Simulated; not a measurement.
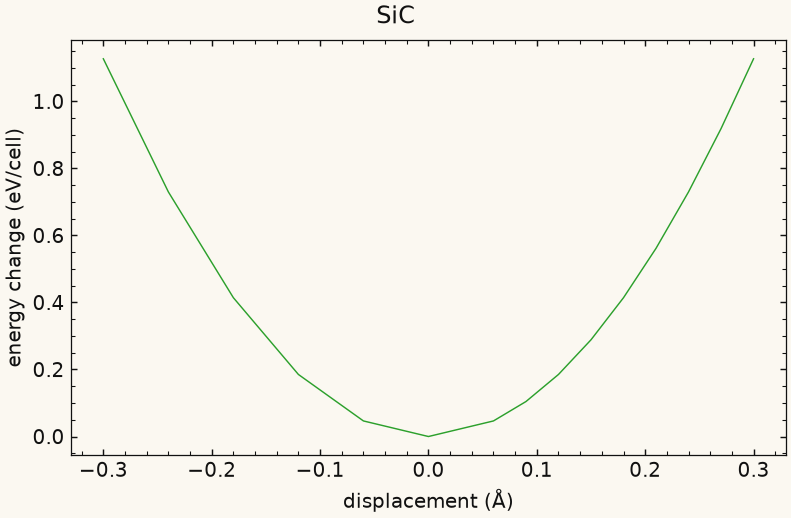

The plot gives the computed energy change against displacement for SiC, space group F-43m (No. 216).

Starting cell:
```xyz
8
Lattice="4.3480 0.0000 0.0000 0.0000 -4.3480 0.0000 0.0000 0.0000 -4.3480" Properties=species:S:1:pos:R:3 pbc="T T T"
Si    0.0000   -2.1740   -2.1740
Si    2.1740    0.0000   -2.1740
Si    2.1740   -2.1740    0.0000
Si    0.0000    0.0000    0.0000
C     3.2610   -3.2610   -3.2610
C     1.0870   -1.0870   -3.2610
C     1.0870   -3.2610   -1.0870
C     3.2610   -1.0870   -1.0870
```

Computed with an electronic-structure code: one atom of a crystal moved along a line, all else fixed, by plane-wave density functional theory with PAW datasets, free energies less that of the undisturbed cell, pressure positive in compression; scalar-relativistic. Level: PBE, no spin polarisation.

- wave cutoff: 420 eV
- k mesh: 6×6×6
- occupations: Gaussian
- smearing width: 0.05 eV
- k shift: (0, 0, 0) (mesh steps)
- start: as given
- moved atom: 1
- direction: (0, 1, 0) (Cartesian unit vector)

The points at displacement −0.24, −0.12, 0.06, 0.18 and 0.3 follow from computed ones by symmetry.

From this curve and the settings, what does the calculation give for the force along the direction (sum over moved atoms), pressure and gap on the k mesh at the same points?

The force along the direction (sum over moved atoms) falls from 7.3 eV/Å at displacement −0.30 Å to −7.3 eV/Å at 0.30 Å, and changes sign near 0.00 Å. The pressure goes from 7.880 GPa at displacement −0.30 Å to 7.880 GPa at 0.30 Å, not monotonically, with a low of 4.843 GPa at 0.00 Å. The gap on the k mesh stays open and runs from 0.169 eV at displacement −0.30 Å to 0.169 eV at 0.30 Å, with its largest value, 1.353 eV, at 0.00 Å.

| displacement (Å) | force along the direction (sum over moved atoms) (eV/Å) | pressure (GPa) | gap on the k mesh (eV) |
| --- | --- | --- | --- |
| −0.30 | 7.3 | 7.880 | 0.169 |
| −0.24 | 6.0 | 6.820 | 0.387 |
| −0.18 | 4.6 | 5.969 | 0.633 |
| −0.12 | 3.1 | 5.348 | 0.881 |
| −0.06 | 1.5 | 4.970 | 1.122 |
| 0.00 | 0.0 | 4.843 | 1.353 |
| 0.06 | −1.5 | 4.970 | 1.122 |
| 0.09 | −2.3 | 5.128 | 1.002 |
| 0.12 | −3.1 | 5.348 | 0.881 |
| 0.15 | −3.8 | 5.629 | 0.757 |
| 0.18 | −4.6 | 5.969 | 0.633 |
| 0.21 | −5.3 | 6.367 | 0.509 |
| 0.24 | −6.0 | 6.820 | 0.387 |
| 0.27 | −6.6 | 7.326 | 0.270 |
| 0.30 | −7.3 | 7.880 | 0.169 |

Limits of the calculation: reference crystal is not relaxed.

Timing: 10 of the runs behind this (PBE single point; inputs of 8 atoms) needed 2.9 to 7.1 s of wall time each (median 5 s), on 2 threads of Intel Xeon Platinum 8259CL (Skylake/Cascade Lake). Launch command: `dft run input.yaml --threads 2 --pin off --max-ram 5120MiB --backend cpu --events-out ev --progress --plain --runs-dir out`. The hosts were shared, and the program was a development build.
